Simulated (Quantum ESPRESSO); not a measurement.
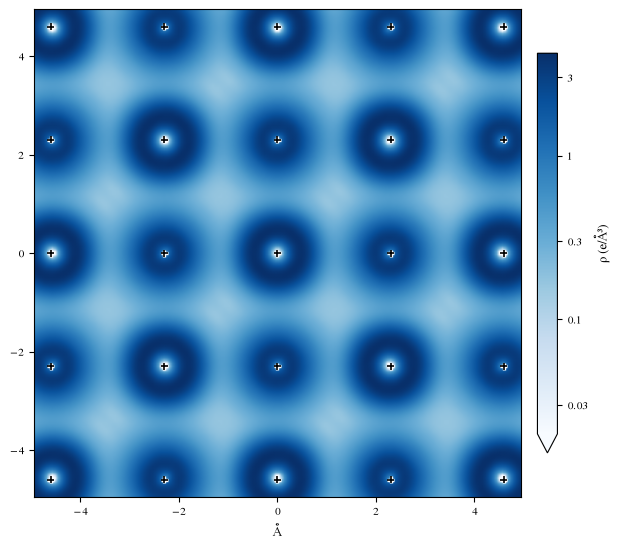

The valence pseudo-density on a plane through atoms (crosses mark nuclei in the plane).

Theory: Quantum ESPRESSO 7.5, Kohn-Sham DFT of a periodic cell, PBE, spin-orbit coupling, PseudoDojo 0.4 FR PBE standard.

Candidates:
A. ZrN, a = 4.60 Å, b = 4.60 Å, c = 4.60 Å, α = 90.00°, β = 90.00°, γ = 90.00°. Space group Fm-3m.
B. InAs, a = 4.31 Å, b = 4.31 Å, c = 7.09 Å, α = 90.00°, β = 90.00°, γ = 120.00°. Space group P6₃mc; a structure from a database of computed crystals, not necessarily the ambient phase; computed pressure about 2 GPa in this cell.

> Which system is this?

Candidate A: ZrN on the (100) plane of the conventional cell, which holds Zr and N. Zr–N (2.30 Å): ρ at the midpoint is about 0.44 e/Å³.

Time and hardware: of two timed runs behind this (PBE band structure with spin-orbit coupling), the shorter took 2.4 min of wall time and the longer 34 min, on one thread of Arm Neoverse V1 or Arm Neoverse V2. Shared hosts.
